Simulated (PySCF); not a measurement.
**Band-structure run, with input and output: Pb (part 2 of 3)**

Pb (Fm-3m, 1 atom in the cell); Kohn-Sham DFT of a periodic cell in Gaussian orbitals, LDA, DZVP-MOLOPT-SR/GTH-PBE, no spin polarisation (PySCF 2.14.0); 7×7×7 k-mesh, fermi-dirac of 0.05 eV. The structure derives from an entry of the Crystallography Open Database. It belongs to a series of runs on one base structure; here: functional = LDA.

Geometry of the input (Å; fractional positions):
```
0.0000  2.4750  2.4750
2.4750  0.0000  2.4750
2.4750  2.4750  0.0000
Pb 0.0000  0.0000  0.0000
```

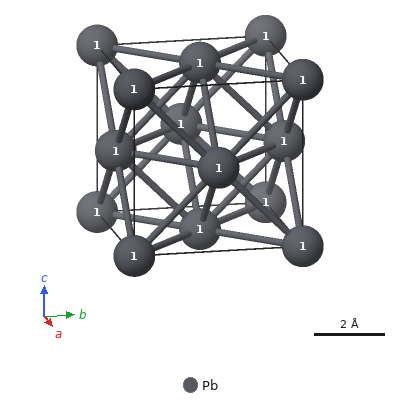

*The input geometry (ball-and-stick view of the cell 4 times as large as that of the calculation, set on its symmetry axes, seen slightly off an axis; atoms are numbered from 1 in the order of the input). An atom can appear more than once, as a periodic image.*

**The program's output, continued**
```
k-points in IBZ                         weights
  0:  0.000000,  0.000000,  0.000000    1/343
  1:  0.000000,  0.000000,  0.142857    1/343
  2:  0.000000,  0.000000,  0.285714    1/343
  3:  0.000000,  0.000000,  0.428571    1/343
  4:  0.000000,  0.000000,  0.571429    1/343
  5:  0.000000,  0.000000,  0.714286    1/343
  6:  0.000000,  0.000000,  0.857143    1/343
  7: -0.000000,  0.142857,  0.000000    1/343
  8: -0.000000,  0.142857,  0.142857    1/343
  9:  0.000000,  0.142857,  0.285714    1/343
 10: -0.000000,  0.142857,  0.428571    1/343
 11: -0.000000,  0.142857,  0.571429    1/343
 12:  0.000000,  0.142857,  0.714286    1/343
 13: -0.000000,  0.142857,  0.857143    1/343
 14: -0.000000,  0.285714,  0.000000    1/343
 15: -0.000000,  0.285714,  0.142857    1/343
 16: -0.000000,  0.285714,  0.285714    1/343
 17:  0.000000,  0.285714,  0.428571    1/343
 18:  0.000000,  0.285714,  0.571429    1/343
 19:  0.000000,  0.285714,  0.714286    1/343
 20: -0.000000,  0.285714,  0.857143    1/343
 21: -0.000000,  0.428571,  0.000000    1/343
 22:  0.000000,  0.428571,  0.142857    1/343
 23:  0.000000,  0.428571,  0.285714    1/343
 24: -0.000000,  0.428571,  0.428571    1/343
 25:  0.000000,  0.428571,  0.571429    1/343
 26:  0.000000,  0.428571,  0.714286    1/343
 27:  0.000000,  0.428571,  0.857143    1/343
 28: -0.000000,  0.571429,  0.000000    1/343
 29:  0.000000,  0.571429,  0.142857    1/343
 30: -0.000000,  0.571429,  0.285714    1/343
 31: -0.000000,  0.571429,  0.428571    1/343
 32: -0.000000,  0.571429,  0.571429    1/343
 33: -0.000000,  0.571429,  0.714286    1/343
 34:  0.000000,  0.571429,  0.857143    1/343
 35: -0.000000,  0.714286,  0.000000    1/343
 36:  0.000000,  0.714286,  0.142857    1/343
 37:  0.000000,  0.714286,  0.285714    1/343
 38: -0.000000,  0.714286,  0.428571    1/343
 39: -0.000000,  0.714286,  0.571429    1/343
 40:  0.000000,  0.714286,  0.714286    1/343
 41: -0.000000,  0.714286,  0.857143    1/343
 42: -0.000000,  0.857143,  0.000000    1/343
 43:  0.000000,  0.857143,  0.142857    1/343
 44:  0.000000,  0.857143,  0.285714    1/343
 45: -0.000000,  0.857143,  0.428571    1/343
 46:  0.000000,  0.857143,  0.571429    1/343
 47:  0.000000,  0.857143,  0.714286    1/343
 48: -0.000000,  0.857143,  0.857143    1/343
 49:  0.142857, -0.000000, -0.000000    1/343
 50:  0.142857, -0.000000,  0.142857    1/343
 51:  0.142857, -0.000000,  0.285714    1/343
 52:  0.142857, -0.000000,  0.428571    1/343
 53:  0.142857,  0.000000,  0.571429    1/343
 54:  0.142857,  0.000000,  0.714286    1/343
 55:  0.142857, -0.000000,  0.857143    1/343
 56:  0.142857,  0.142857,  0.000000    1/343
 57:  0.142857,  0.142857,  0.142857    1/343
 58:  0.142857,  0.142857,  0.285714    1/343
 59:  0.142857,  0.142857,  0.428571    1/343
 60:  0.142857,  0.142857,  0.571429    1/343
 61:  0.142857,  0.142857,  0.714286    1/343
 62:  0.142857,  0.142857,  0.857143    1/343
 63:  0.142857,  0.285714, -0.000000    1/343
 64:  0.142857,  0.285714,  0.142857    1/343
 65:  0.142857,  0.285714,  0.285714    1/343
 66:  0.142857,  0.285714,  0.428571    1/343
 67:  0.142857,  0.285714,  0.571429    1/343
 68:  0.142857,  0.285714,  0.714286    1/343
 69:  0.142857,  0.285714,  0.857143    1/343
 70:  0.142857,  0.428571, -0.000000    1/343
 71:  0.142857,  0.428571,  0.142857    1/343
 72:  0.142857,  0.428571,  0.285714    1/343
 73:  0.142857,  0.428571,  0.428571    1/343
 74:  0.142857,  0.428571,  0.571429    1/343
 75:  0.142857,  0.428571,  0.714286    1/343
 76:  0.142857,  0.428571,  0.857143    1/343
 77:  0.142857,  0.571429,  0.000000    1/343
 78:  0.142857,  0.571429,  0.142857    1/343
 79:  0.142857,  0.571429,  0.285714    1/343
 80:  0.142857,  0.571429,  0.428571    1/343
 81:  0.142857,  0.571429,  0.571429    1/343
 82:  0.142857,  0.571429,  0.714286    1/343
 83:  0.142857,  0.571429,  0.857143    1/343
 84:  0.142857,  0.714286,  0.000000    1/343
 85:  0.142857,  0.714286,  0.142857    1/343
 86:  0.142857,  0.714286,  0.285714    1/343
 87:  0.142857,  0.714286,  0.428571    1/343
 88:  0.142857,  0.714286,  0.571429    1/343
 89:  0.142857,  0.714286,  0.714286    1/343
 90:  0.142857,  0.714286,  0.857143    1/343
 91:  0.142857,  0.857143, -0.000000    1/343
 92:  0.142857,  0.857143,  0.142857    1/343
 93:  0.142857,  0.857143,  0.285714    1/343
 94:  0.142857,  0.857143,  0.428571    1/343
 95:  0.142857,  0.857143,  0.571429    1/343
 96:  0.142857,  0.857143,  0.714286    1/343
 97:  0.142857,  0.857143,  0.857143    1/343
 98:  0.285714, -0.000000, -0.000000    1/343
 99:  0.285714,  0.000000,  0.142857    1/343
100:  0.285714, -0.000000,  0.285714    1/343
101:  0.285714,  0.000000,  0.428571    1/343
102:  0.285714, -0.000000,  0.571429    1/343
103:  0.285714,  0.000000,  0.714286    1/343
104:  0.285714, -0.000000,  0.857143    1/343
105:  0.285714,  0.142857, -0.000000    1/343
106:  0.285714,  0.142857,  0.142857    1/343
107:  0.285714,  0.142857,  0.285714    1/343
108:  0.285714,  0.142857,  0.428571    1/343
109:  0.285714,  0.142857,  0.571429    1/343
110:  0.285714,  0.142857,  0.714286    1/343
111:  0.285714,  0.142857,  0.857143    1/343
112:  0.285714,  0.285714,  0.000000    1/343
113:  0.285714,  0.285714,  0.142857    1/343
114:  0.285714,  0.285714,  0.285714    1/343
115:  0.285714,  0.285714,  0.428571    1/343
116:  0.285714,  0.285714,  0.571429    1/343
117:  0.285714,  0.285714,  0.714286    1/343
118:  0.285714,  0.285714,  0.857143    1/343
119:  0.285714,  0.428571,  0.000000    1/343
120:  0.285714,  0.428571,  0.142857    1/343
121:  0.285714,  0.428571,  0.285714    1/343
122:  0.285714,  0.428571,  0.428571    1/343
123:  0.285714,  0.428571,  0.571429    1/343
124:  0.285714,  0.428571,  0.714286    1/343
125:  0.285714,  0.428571,  0.857143    1/343
126:  0.285714,  0.571429, -0.000000    1/343
127:  0.285714,  0.571429,  0.142857    1/343
128:  0.285714,  0.571429,  0.285714    1/343
129:  0.285714,  0.571429,  0.428571    1/343
130:  0.285714,  0.571429,  0.571429    1/343
131:  0.285714,  0.571429,  0.714286    1/343
132:  0.285714,  0.571429,  0.857143    1/343
133:  0.285714,  0.714286,  0.000000    1/343
134:  0.285714,  0.714286,  0.142857    1/343
135:  0.285714,  0.714286,  0.285714    1/343
136:  0.285714,  0.714286,  0.428571    1/343
137:  0.285714,  0.714286,  0.571429    1/343
138:  0.285714,  0.714286,  0.714286    1/343
139:  0.285714,  0.714286,  0.857143    1/343
140:  0.285714,  0.857143, -0.000000    1/343
141:  0.285714,  0.857143,  0.142857    1/343
142:  0.285714,  0.857143,  0.285714    1/343
143:  0.285714,  0.857143,  0.428571    1/343
144:  0.285714,  0.857143,  0.571429    1/343
145:  0.285714,  0.857143,  0.714286    1/343
146:  0.285714,  0.857143,  0.857143    1/343
147:  0.428571, -0.000000, -0.000000    1/343
148:  0.428571,  0.000000,  0.142857    1/343
149:  0.428571,  0.000000,  0.285714    1/343
150:  0.428571, -0.000000,  0.428571    1/343
151:  0.428571,  0.000000,  0.571429    1/343
152:  0.428571,  0.000000,  0.714286    1/343
153:  0.428571,  0.000000,  0.857143    1/343
154:  0.428571,  0.142857,  0.000000    1/343
155:  0.428571,  0.142857,  0.142857    1/343
156:  0.428571,  0.142857,  0.285714    1/343
157:  0.428571,  0.142857,  0.428571    1/343
158:  0.428571,  0.142857,  0.571429    1/343
159:  0.428571,  0.142857,  0.714286    1/343
160:  0.428571,  0.142857,  0.857143    1/343
161:  0.428571,  0.285714,  0.000000    1/343
162:  0.428571,  0.285714,  0.142857    1/343
163:  0.428571,  0.285714,  0.285714    1/343
164:  0.428571,  0.285714,  0.428571    1/343
165:  0.428571,  0.285714,  0.571429    1/343
166:  0.428571,  0.285714,  0.714286    1/343
167:  0.428571,  0.285714,  0.857143    1/343
168:  0.428571,  0.428571, -0.000000    1/343
169:  0.428571,  0.428571,  0.142857    1/343
170:  0.428571,  0.428571,  0.285714    1/343
171:  0.428571,  0.428571,  0.428571    1/343
172:  0.428571,  0.428571,  0.571429    1/343
173:  0.428571,  0.428571,  0.714286    1/343
174:  0.428571,  0.428571,  0.857143    1/343
175:  0.428571,  0.571429,  0.000000    1/343
176:  0.428571,  0.571429,  0.142857    1/343
177:  0.428571,  0.571429,  0.285714    1/343
178:  0.428571,  0.571429,  0.428571    1/343
179:  0.428571,  0.571429,  0.571429    1/343
180:  0.428571,  0.571429,  0.714286    1/343
181:  0.428571,  0.571429,  0.857143    1/343
182:  0.428571,  0.714286, -0.000000    1/343
183:  0.428571,  0.714286,  0.142857    1/343
184:  0.428571,  0.714286,  0.285714    1/343
185:  0.428571,  0.714286,  0.428571    1/343
186:  0.428571,  0.714286,  0.571429    1/343
187:  0.428571,  0.714286,  0.714286    1/343
188:  0.428571,  0.714286,  0.857143    1/343
189:  0.428571,  0.857143,  0.000000    1/343
190:  0.428571,  0.857143,  0.142857    1/343
191:  0.428571,  0.857143,  0.285714    1/343
192:  0.428571,  0.857143,  0.428571    1/343
193:  0.428571,  0.857143,  0.571429    1/343
194:  0.428571,  0.857143,  0.714286    1/343
195:  0.428571,  0.857143,  0.857143    1/343
196:  0.571429, -0.000000, -0.000000    1/343
197:  0.571429,  0.000000,  0.142857    1/343
198:  0.571429,  0.000000,  0.285714    1/343
199:  0.571429, -0.000000,  0.428571    1/343
200:  0.571429, -0.000000,  0.571429    1/343
201:  0.571429, -0.000000,  0.714286    1/343
202:  0.571429,  0.000000,  0.857143    1/343
203:  0.571429,  0.142857, -0.000000    1/343
204:  0.571429,  0.142857,  0.142857    1/343
205:  0.571429,  0.142857,  0.285714    1/343
206:  0.571429,  0.142857,  0.428571    1/343
207:  0.571429,  0.142857,  0.571429    1/343
208:  0.571429,  0.142857,  0.714286    1/343
209:  0.571429,  0.142857,  0.857143    1/343
210:  0.571429,  0.285714, -0.000000    1/343
211:  0.571429,  0.285714,  0.142857    1/343
212:  0.571429,  0.285714,  0.285714    1/343
213:  0.571429,  0.285714,  0.428571    1/343
214:  0.571429,  0.285714,  0.571429    1/343
215:  0.571429,  0.285714,  0.714286    1/343
216:  0.571429,  0.285714,  0.857143    1/343
217:  0.571429,  0.428571, -0.000000    1/343
218:  0.571429,  0.428571,  0.142857    1/343
219:  0.571429,  0.428571,  0.285714    1/343
220:  0.571429,  0.428571,  0.428571    1/343
221:  0.571429,  0.428571,  0.571429    1/343
222:  0.571429,  0.428571,  0.714286    1/343
223:  0.571429,  0.428571,  0.857143    1/343
224:  0.571429,  0.571429,  0.000000    1/343
225:  0.571429,  0.571429,  0.142857    1/343
226:  0.571429,  0.571429,  0.285714    1/343
227:  0.571429,  0.571429,  0.428571    1/343
228:  0.571429,  0.571429,  0.571429    1/343
229:  0.571429,  0.571429,  0.714286    1/343
230:  0.571429,  0.571429,  0.857143    1/343
231:  0.571429,  0.714286, -0.000000    1/343
232:  0.571429,  0.714286,  0.142857    1/343
233:  0.571429,  0.714286,  0.285714    1/343
234:  0.571429,  0.714286,  0.428571    1/343
235:  0.571429,  0.714286,  0.571429    1/343
236:  0.571429,  0.714286,  0.714286    1/343
237:  0.571429,  0.714286,  0.857143    1/343
238:  0.571429,  0.857143,  0.000000    1/343
239:  0.571429,  0.857143,  0.142857    1/343
240:  0.571429,  0.857143,  0.285714    1/343
241:  0.571429,  0.857143,  0.428571    1/343
242:  0.571429,  0.857143,  0.571429    1/343
243:  0.571429,  0.857143,  0.714286    1/343
244:  0.571429,  0.857143,  0.857143    1/343
245:  0.714286, -0.000000, -0.000000    1/343
246:  0.714286, -0.000000,  0.142857    1/343
247:  0.714286, -0.000000,  0.285714    1/343
248:  0.714286, -0.000000,  0.428571    1/343
249:  0.714286, -0.000000,  0.571429    1/343
250:  0.714286,  0.000000,  0.714286    1/343
251:  0.714286, -0.000000,  0.857143    1/343
252:  0.714286,  0.142857, -0.000000    1/343
253:  0.714286,  0.142857,  0.142857    1/343
254:  0.714286,  0.142857,  0.285714    1/343
255:  0.714286,  0.142857,  0.428571    1/343
256:  0.714286,  0.142857,  0.571429    1/343
257:  0.714286,  0.142857,  0.714286    1/343
258:  0.714286,  0.142857,  0.857143    1/343
259:  0.714286,  0.285714, -0.000000    1/343
260:  0.714286,  0.285714,  0.142857    1/343
261:  0.714286,  0.285714,  0.285714    1/343
262:  0.714286,  0.285714,  0.428571    1/343
263:  0.714286,  0.285714,  0.571429    1/343
264:  0.714286,  0.285714,  0.714286    1/343
265:  0.714286,  0.285714,  0.857143    1/343
266:  0.714286,  0.428571, -0.000000    1/343
267:  0.714286,  0.428571,  0.142857    1/343
268:  0.714286,  0.428571,  0.285714    1/343
269:  0.714286,  0.428571,  0.428571    1/343
270:  0.714286,  0.428571,  0.571429    1/343
271:  0.714286,  0.428571,  0.714286    1/343
272:  0.714286,  0.428571,  0.857143    1/343
273:  0.714286,  0.571429, -0.000000    1/343
274:  0.714286,  0.571429,  0.142857    1/343
275:  0.714286,  0.571429,  0.285714    1/343
276:  0.714286,  0.571429,  0.428571    1/343
277:  0.714286,  0.571429,  0.571429    1/343
278:  0.714286,  0.571429,  0.714286    1/343
279:  0.714286,  0.571429,  0.857143    1/343
280:  0.714286,  0.714286,  0.000000    1/343
281:  0.714286,  0.714286,  0.142857    1/343
282:  0.714286,  0.714286,  0.285714    1/343
283:  0.714286,  0.714286,  0.428571    1/343
284:  0.714286,  0.714286,  0.571429    1/343
285:  0.714286,  0.714286,  0.714286    1/343
286:  0.714286,  0.714286,  0.857143    1/343
287:  0.714286,  0.857143, -0.000000    1/343
288:  0.714286,  0.857143,  0.142857    1/343
289:  0.714286,  0.857143,  0.285714    1/343
290:  0.714286,  0.857143,  0.428571    1/343
291:  0.714286,  0.857143,  0.571429    1/343
292:  0.714286,  0.857143,  0.714286    1/343
293:  0.714286,  0.857143,  0.857143    1/343
294:  0.857143, -0.000000, -0.000000    1/343
295:  0.857143,  0.000000,  0.142857    1/343
296:  0.857143,  0.000000,  0.285714    1/343
297:  0.857143, -0.000000,  0.428571    1/343
298:  0.857143,  0.000000,  0.571429    1/343
299:  0.857143, -0.000000,  0.714286    1/343
300:  0.857143, -0.000000,  0.857143    1/343
301:  0.857143,  0.142857, -0.000000    1/343
302:  0.857143,  0.142857,  0.142857    1/343
303:  0.857143,  0.142857,  0.285714    1/343
304:  0.857143,  0.142857,  0.428571    1/343
305:  0.857143,  0.142857,  0.571429    1/343
306:  0.857143,  0.142857,  0.714286    1/343
307:  0.857143,  0.142857,  0.857143    1/343
308:  0.857143,  0.285714,  0.000000    1/343
309:  0.857143,  0.285714,  0.142857    1/343
310:  0.857143,  0.285714,  0.285714    1/343
311:  0.857143,  0.285714,  0.428571    1/343
312:  0.857143,  0.285714,  0.571429    1/343
313:  0.857143,  0.285714,  0.714286    1/343
314:  0.857143,  0.285714,  0.857143    1/343
315:  0.857143,  0.428571, -0.000000    1/343
316:  0.857143,  0.428571,  0.142857    1/343
317:  0.857143,  0.428571,  0.285714    1/343
318:  0.857143,  0.428571,  0.428571    1/343
319:  0.857143,  0.428571,  0.571429    1/343
320:  0.857143,  0.428571,  0.714286    1/343
321:  0.857143,  0.428571,  0.857143    1/343
322:  0.857143,  0.571429,  0.000000    1/343
323:  0.857143,  0.571429,  0.142857    1/343
324:  0.857143,  0.571429,  0.285714    1/343
325:  0.857143,  0.571429,  0.428571    1/343
326:  0.857143,  0.571429,  0.571429    1/343
327:  0.857143,  0.571429,  0.714286    1/343
328:  0.857143,  0.571429,  0.857143    1/343
329:  0.857143,  0.714286, -0.000000    1/343
330:  0.857143,  0.714286,  0.142857    1/343
331:  0.857143,  0.714286,  0.285714    1/343
332:  0.857143,  0.714286,  0.428571    1/343
333:  0.857143,  0.714286,  0.571429    1/343
334:  0.857143,  0.714286,  0.714286    1/343
335:  0.857143,  0.714286,  0.857143    1/343
336:  0.857143,  0.857143, -0.000000    1/343
337:  0.857143,  0.857143,  0.142857    1/343
338:  0.857143,  0.857143,  0.285714    1/343
339:  0.857143,  0.857143,  0.428571    1/343
340:  0.857143,  0.857143,  0.571429    1/343
341:  0.857143,  0.857143,  0.714286    1/343
342:  0.857143,  0.857143,  0.857143    1/343

******** <class 'pyscf.scf.hf.SmearingKsymAdaptedKRKS_Scanner'> ********
method = SmearingKsymAdaptedKRKS_Scanner
initial guess = minao
damping factor = 0
level_shift factor = 0
DIIS = <class 'pyscf.scf.diis.CDIIS'>
diis_start_cycle = 1
diis_space = 8
diis_damp = 0
SCF conv_tol = 1e-07
SCF conv_tol_grad = None
SCF max_cycles = 60
direct_scf = True
direct_scf_tol = 1e-13

******** PBC SCF flags ********
N kpts (BZ) = 343
N kpts (IBZ) = 343
Exchange divergence treatment (exxdiv) = ewald
    madelung (= occupied orbital energy shift) = 0.07001976679070102
    Total energy shift due to Ewald probe charge = -1/2 * Nelec*madelung = -0.140039533581
DF object = <pyscf.pbc.df.fft.FFTDF object>
XC functionals = LDA_X,LDA_C_PW
small_rho_cutoff = 0
Uniform grid, mesh = [25 25 25]
Set gradient conv threshold to 0.000316228
nelec by numeric integration = 3.9999999999999982
init E= -3.50617814048059
    sigma = 0.00183747  Optimized mu = 0.215991572441  entropy = 0.0604658652477
nelec by numeric integration = 4.000000000000001
    Total E(T) = -3.56926059658121  Free energy = -3.56937170079463  E0 = -3.56931614868792
cycle= 1 E= -3.56926059658121  delta_E= -0.0631  |g|= 0.171  |ddm|= 29.8
    sigma = 0.00183747  Optimized mu = 0.210182259708  entropy = 0.0607571303918
nelec by numeric integration = 4.000000000000001
    Total E(T) = -3.56934991722234  Free energy = -3.56946155662672  E0 = -3.56940573692453
cycle= 2 E= -3.56934991722234  delta_E= -8.93e-05  |g|= 0.0116  |ddm|= 1.58
    sigma = 0.00183747  Optimized mu = 0.210454487173  entropy = 0.0606501960654
nelec by numeric integration = 4.000000000000001
    Total E(T) = -3.56935054066508  Free energy = -3.56946198358084  E0 = -3.56940626212296
cycle= 3 E= -3.56935054066508  delta_E= -6.23e-07  |g|= 8.11e-05  |ddm|= 0.0877
    sigma = 0.00183747  Optimized mu = 0.210452330517  entropy = 0.0606507103704
nelec by numeric integration = 4.000000000000001
    Total E(T) = -3.56935053973308  Free energy = -3.56946198359387  E0 = -3.56940626166347
cycle= 4 E= -3.56935053973308  delta_E= 9.32e-10  |g|= 2.57e-07  |ddm|= 0.000689
    sigma = 0.00183747  Optimized mu = 0.210452330574  entropy = 0.0606507119815
nelec by numeric integration = 4.000000000000002
    Total E(T) = -3.56935053973011  Free energy = -3.56946198359386  E0 = -3.56940626166198
Extra cycle  E= -3.56935053973011  delta_E= 2.97e-12  |g|= 1.59e-08  |ddm|= 1.49e-06
converged SCF energy = -3.56935053973011
ASE energy = -97.12697538 eV
levels (eV)
k  0.0000  0.0000  0.0000   -5.866 13.601 13.601 13.601 18.503 18.503 18.503
k  0.0000  0.0000  0.1429   -5.506 9.950 13.031 13.031 17.796 19.492 19.492
k  0.0000  0.0000  0.2857   -4.371 5.499 12.202 12.202 16.330 18.709 18.709
k  0.0000  0.0000  0.4286   -2.749 2.146 11.732 11.732 15.805 17.429 17.429
k  0.0000  0.0000  0.5714   -2.749 2.146 11.732 11.732 15.805 17.429 17.429
k  0.0000  0.0000  0.7143   -4.371 5.499 12.202 12.202 16.330 18.709 18.709
k  0.0000  0.0000  0.8571   -5.506 9.950 13.031 13.031 17.796 19.492 19.492
k -0.0000  0.1429  0.0000   -5.506 9.950 13.031 13.031 17.796 19.492 19.492
k -0.0000  0.1429  0.1429   -5.385 10.945 11.656 11.656 15.998 18.898 21.556
k  0.0000  0.1429  0.2857   -4.493 7.057 10.649 10.869 15.572 17.737 21.657
k -0.0000  0.1429  0.4286   -2.961 3.393 9.582 10.380 14.777 19.488 20.224
k -0.0000  0.1429  0.5714   -2.088 1.978 8.694 10.914 15.168 18.945 19.406
k  0.0000  0.1429  0.7143   -3.519 4.511 8.538 12.123 16.750 18.816 19.493
k -0.0000  0.1429  0.8571   -4.872 8.083 9.636 13.357 19.217 19.408 19.707
```
